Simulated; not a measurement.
**What a change does: geometry relaxation on ZrS**

System: ZrS (Fm-3m, 2 atoms in the cell).
Method of the first run: DFT LDA, scalar-relativistic, plane waves, PAW, no spin polarisation.

The structure derives from an entry of the Crystallography Open Database. Text and figures count atoms from 1; the logs count them from 0 in places.

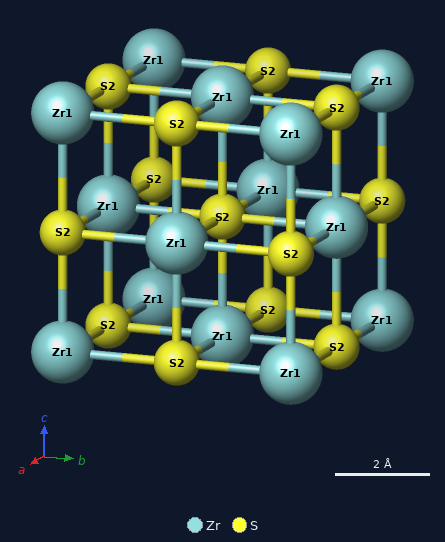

Fig. 1: The structure as given in the input (ball-and-stick view of the cell 4 times as large as that of the calculation, set on its symmetry axes, seen slightly off an axis; atoms are numbered from 1 in the order of the input). Near neighbours in the crystal (not all of them lie inside the picture): Zr has 6 S at 2.62 Å; S has 6 Zr at 2.62 Å.

### The input, the first run
```yaml
crystal:
  lattice:
    - [0.0, 2.625, 2.625]
    - [2.625, 0.0, 2.625]
    - [2.625, 2.625, 0.0]
  atoms:
    - { symbol: Zr, position: [0.0, 0.0, 0.0] }
    - { symbol: S, position: [0.5, 0.5, 0.5] }
basis:
  ecutwfc: 420
kpoints:
  mp_grid: { grid: [14, 14, 14] }
hamiltonian:
  xc: lda
scf:
  occupations: { method: gaussian, width: 0.1 }
output:
  forces: true
  stress: true
  eigenvalues: true
relax:
  adjacent_minimum: "off"
  f_tol: 0.01
  max_steps: 60
  cell: { stress_tol: 0.05 }
```

Command:
```bash
dft run input.yaml --threads 1 --pin off --max-ram 2560MiB --backend cpu --events-out ev --progress --plain --runs-dir out
```

Hardware: 1 thread of Intel Xeon @ 2.50GHz (Skylake/Cascade Lake), 189 GiB of memory available, shared host.

### Output, shortened to warnings, some set-up lines, iterations and results (the first run)
```
Basis set: ecut = 420 eV, 725 PW (Γ)
Symmetry: 48 space group operations
k-points: 104 of 2744
Initial density: superposition of atomic densities (neutral atoms: chi_scale 0, normalization atom), corrected by the library's trained network
[...]
SCF iter   1: F=—  HF=-4950.122994 eV  |F-HF|=—  |Δ(HF+E_count)|=         —  Δρ=5.27e-3  dr2=4.21e-3  ethr=1.77e-3  ⟨swp⟩=5.2  Hψ=16995  notcnv=0
SCF iter   2: F=—  HF=-4950.120855 eV  |F-HF|=—  |Δ(HF+E_count)|=   2.14e-3  Δρ=3.16e-3  dr2=1.69e-3  ethr=2.34e-5  ⟨swp⟩=1.6  Hψ=2712  notcnv=0
SCF iter   3: F=—  HF=-4950.120456 eV  |F-HF|=—  |Δ(HF+E_count)|=   4.00e-4  Δρ=3.82e-4  dr2=3.16e-5  ethr=9.39e-6  ⟨swp⟩=1.5  Hψ=1646  notcnv=0
SCF iter   4: F=—  HF=-4950.120446 eV  |F-HF|=—  |Δ(HF+E_count)|=   9.19e-6  Δρ=1.50e-4  dr2=4.53e-6  ethr=1.76e-7  ⟨swp⟩=2.3  Hψ=2074  notcnv=0
SCF iter   5: F=—  HF=-4950.120445 eV  |F-HF|=—  |Δ(HF+E_count)|=   9.38e-7  Δρ=2.49e-5  dr2=1.60e-7  ethr=2.52e-8  ⟨swp⟩=2.5  Hψ=2338  notcnv=0
[... 30 lines ...]
SCF iter   3: F=—  HF=-4950.191203 eV  |F-HF|=—  |Δ(HF+E_count)|=   4.62e-8  Δρ=9.47e-7  dr2=2.41e-10  ethr=1.77e-10  ⟨swp⟩=1.0  Hψ=1768  notcnv=0
SCF iter   4: F=—  HF=-4950.191203 eV  |F-HF|=—  |Δ(HF+E_count)|=  1.09e-11  Δρ=3.17e-7  dr2=2.88e-11  ethr=1.00e-12  ⟨swp⟩=6.4  Hψ=6748  notcnv=0
SCF iter   5: F=-4950.191203 eV  HF=-4950.191203 eV  |F-HF|=1.82e-12  |Δ(HF+E_count)|=  1.82e-12  Δρ=8.79e-8  dr2=2.01e-12  ethr=1.00e-12  ⟨swp⟩=5.0  Hψ=5464  notcnv=0
SCF 6 converged in 5 iterations: F = -4950.191203 eV  dr2 = 2.01e-12
relax step   6: F+E_penalty+E_count = -4950.19120288 eV  Δ(F+E_penalty+E_count) = +3.703e-4 eV  max|allowed force component| = 1.167e-30 eV/Å  Δτ_max = 0.0000 Å  P = -0.008 …
basis re-selected at this cell: Δ(F+E_penalty+E_count) = +3.703e-4 eV, ΔP = -0.007 GPa vs the last step (what re-selecting the basis moved, of the pressure what is left beyond the Pulay correction that the steps carried, after the strain that the cell walked since its last selection, with what the …
SCF converged after 5 iterations
Free energy (F): -4950.191203 eV
Harris-Foulkes:  -4950.191203 eV  (|F-HF|=1.82e-12)
Internal energy: -4950.184161 eV  (E = F + TS)
E sigma→0 (E₀):  -4950.187682 eV
Entropy (-TS):   -0.007041 eV (-3.521 meV/atom)
Fermi energy:    15.448775 eV
--- Per-component energies (eV) ---
  E_band       = -56.813634
  E_kinetic    = 448.823174
  E_local      = -666.389128  (includes V_loc(G=0)·N_el)
  E_nonlocal   = 112.939831
  E_hartree    = 210.129407
  E_xc         = -260.443412
  E_vxc        = -283.239143  (∫ρ·V_xc dr)
  E_paw        = -3418.244696  (= ΣΔE_a)
  E_vpaw       = -89.207190  (= ΣTr[D̂ρ^β])
  E_aug_tail   = 0.000025  (compensation charges beyond the density's cutoff)
  E_ewald      = -1377.522961
  E_core_change = 0.523598  (= ΣΔE_core)
  E_smearing   = -0.007041  (= −TS)
  E_closure    = 0.000000  (closes the sum)
  Σ components = -4950.191203   (vs F -4950.191203, Δ=0.00e0)
--- Forces (eV/Å), atoms counted from 1 ---
  atom   1  Zr    -0.00000000     0.00000000    -0.00000000
  atom   2  S      0.00000000    -0.00000000     0.00000000
  max |Σ_I F_I| component: 1.87e-30 eV/Å
--- Stress (GPa, compression-positive) ---
       -0.007574      -0.000000      -0.000000
       -0.000000      -0.007574       0.000000
       -0.000000       0.000000      -0.007574
  P = ⅓ Tr σ = -0.0076 GPa (-0.076 kbar)
--- Relaxed structure (5 steps of the walk, 5 accepted, 1 SCFs on fresh bases) ---
  F+E_penalty+E_count = -4950.19120288 eV   max|allowed force component| = 1.167e-30 eV/Å   (the final SCF, on the basis selected at the relaxed cell)
  cell:  # Å, volume = 33.8224 Å³
    - [4.277577349518312e-33, 2.5667964885135106, 2.5667964885135106]
    - [2.5667964885135106, 3.819391942422081e-33, 2.5667964885135106]
    - [2.5667964885135106, 2.5667964885135106, 6.617068833135306e-34]
  atoms:
    - { symbol: Zr, position: [-6.572618064177329e-35, 2.90418007486844e-35, 6.266914898401195e-35] }
    - { symbol: S, position: [0.5, 0.5, 0.5] }
```

The input of the second run differs as follows (lines with − go, lines with + come):
```diff
-  ecutwfc: 420
+  ecutwfc: 500
-  xc: lda
+  xc: r2scan
```

What does this change do to the results?

The total energies belong to different methods, so their difference says nothing on which is more stable or more accurate. The volume per atom goes from 16.91 to 17.83 Å³. The functional changes from LDA to r2SCAN. The SCF takes 27 iterations over all geometry steps against 28.

### Output, shortened to warnings, some set-up lines, iterations and results (the second run)
```
Basis set: ecut = 500 eV, 941 PW (Γ), exchange–correlation on 120×120×120 points (64 copies of the dense FFT grid, shifted against one another)
Symmetry: 48 space group operations
k-points: 104 of 2744
Initial density: superposition of atomic densities (neutral atoms: chi_scale 0, normalization atom), corrected by the library's trained network
[...]
SCF iter   1: F=—  HF=-5103.906742 eV  |F-HF|=—  |Δ(HF+E_count)|=         —  Δρ=7.27e-3  dr2=1.84e-2  dr2_τ=1.63e-2  ethr=1.77e-3  ⟨swp⟩=5.1  Hψ=17926  notcnv=0  defer=3
SCF iter   2: F=—  HF=-5103.972555 eV  |F-HF|=—  |Δ(HF+E_count)|=   6.58e-2  Δρ=4.85e-3  dr2=8.41e-3  dr2_τ=1.67e-4  ethr=1.02e-4  ⟨swp⟩=2.0  Hψ=3692  notcnv=0  defer=264
SCF iter   3: F=—  HF=-5103.972268 eV  |F-HF|=—  |Δ(HF+E_count)|=   2.87e-4  Δρ=1.24e-3  dr2=7.18e-4  dr2_τ=1.47e-4  ethr=4.67e-5  ⟨swp⟩=2.4  Hψ=2705  notcnv=0  defer=264
SCF iter   4: F=—  HF=-5103.972197 eV  |F-HF|=—  |Δ(HF+E_count)|=   7.06e-5  Δρ=3.60e-4  dr2=2.63e-5  dr2_τ=1.95e-6  ethr=3.99e-6  ⟨swp⟩=2.2  Hψ=2015  notcnv=0  defer=264
SCF iter   5: F=—  HF=-5103.972220 eV  |F-HF|=—  |Δ(HF+E_count)|=   2.21e-5  Δρ=8.66e-5  dr2=2.54e-6  dr2_τ=1.39e-7  ethr=1.46e-7  ⟨swp⟩=2.1  Hψ=2274  notcnv=0  defer=264
[... 25 lines ...]
SCF iter   3: F=—  HF=-5103.975517 eV  |F-HF|=—  |Δ(HF+E_count)|=   3.20e-8  Δρ=1.80e-6  dr2=6.83e-10  dr2_τ=9.45e-11  ethr=2.97e-10  ⟨swp⟩=3.0  Hψ=2806  notcnv=0
SCF iter   4: F=—  HF=-5103.975517 eV  |F-HF|=—  |Δ(HF+E_count)|=  8.07e-10  Δρ=4.18e-7  dr2=4.13e-11  dr2_τ=2.60e-11  ethr=3.79e-12  ⟨swp⟩=2.0  Hψ=2640  notcnv=0
SCF iter   5: F=-5103.975517 eV  HF=-5103.975517 eV  |F-HF|=8.19e-12  |Δ(HF+E_count)|=  2.36e-11  Δρ=2.00e-7  dr2=6.62e-12  dr2_τ=1.45e-12  ethr=1.00e-12  ⟨swp⟩=5.5  Hψ=6298  …
SCF 4 converged in 5 iterations: F = -5103.975517 eV  dr2 = 6.62e-12
relax step   4: F+E_penalty+E_count = -5103.97551714 eV  Δ(F+E_penalty+E_count) = +1.827e-4 eV  max|allowed force component| = 5.522e-30 eV/Å  Δτ_max = 0.0000 Å  P = -0.036 …
basis re-selected at this cell: Δ(F+E_penalty+E_count) = +1.827e-4 eV, ΔP = -0.002 GPa vs the last step (what re-selecting the basis moved, of the pressure what is left beyond the Pulay correction that the steps carried, after the strain that the cell walked since its last selection, with what the …
SCF converged after 5 iterations
Free energy (F): -5103.975517 eV
Harris-Foulkes:  -5103.975517 eV  (|F-HF|=8.19e-12)
Internal energy: -5103.967973 eV  (E = F + TS)
E sigma→0 (E₀):  -5103.971745 eV
Entropy (-TS):   -0.007545 eV (-3.772 meV/atom)
Fermi energy:    15.061917 eV
--- Per-component energies (eV) ---
  E_band       = -80.296690
  E_kinetic    = 444.534682
  E_local      = -689.174166  (includes V_loc(G=0)·N_el)
  E_nonlocal   = 107.330913
  E_hartree    = 217.444506
  E_xc         = -249.766905
  E_vxc        = -308.444205  (∫ρ·V_xc dr)
  E_paw        = -3580.619748  (= ΣΔE_a)
  E_vpaw       = -86.113390  (= ΣTr[D̂ρ^β])
  E_aug_tail   = 0.000009  (compensation charges beyond the density's cutoff)
  E_vtau       = 16.680439  (kinetic-family band-sum trace: ∫τ·v_τ [+ j·A + Jᵃ·Aᵃ] dr)
  E_ewald      = -1353.442755
  E_core_change = -0.274508  (= ΣΔE_core)
  E_smearing   = -0.007545  (= −TS)
  E_closure    = 0.000000  (closes the sum)
  Σ components = -5103.975517   (vs F -5103.975517, Δ=0.00e0)
--- Forces (eV/Å), atoms counted from 1 ---
  atom   1  Zr    -0.00000000     0.00000000     0.00000000
  atom   2  S      0.00000000     0.00000000     0.00000000
  max |Σ_I F_I| component: 1.13e-29 eV/Å
--- Stress (GPa, compression-positive) ---
       -0.035849      -0.000000      -0.000000
       -0.000000      -0.035849      -0.000000
       -0.000000       0.000000      -0.035849
  P = ⅓ Tr σ = -0.0358 GPa (-0.358 kbar)
--- Relaxed structure (3 steps of the walk, 3 accepted, 1 SCFs on fresh bases) ---
  F+E_penalty+E_count = -5103.97551714 eV   max|allowed force component| = 5.522e-30 eV/Å   (the final SCF, on the basis selected at the relaxed cell)
  cell:  # Å, volume = 35.6600 Å³
    - [-1.019074406579118e-34, 2.6124644617056187, 2.6124644617056187]
[...]
```

### The two runs side by side

| quantity | the first run | the second run |
| --- | --- | --- |
| outcome | converged | converged |
| free energy per atom (eV) | −2475.0956 | −2551.9878 |
| energy per atom, smearing taken to zero (eV) | −2475.0938 | −2551.9859 |
| gap on the mesh (eV) | 0.00 | 0.00 |
| pressure (GPa) | −0.01 | −0.04 |
| volume per atom (Å³) | 16.91 | 17.83 |
| largest force (eV/Å) | 0.000 | 0.000 |
| SCF iterations | 28 | 27 |
| irreducible k-points | 104 | 104 |
| wall time (shared host) | 46 s | 63 s |
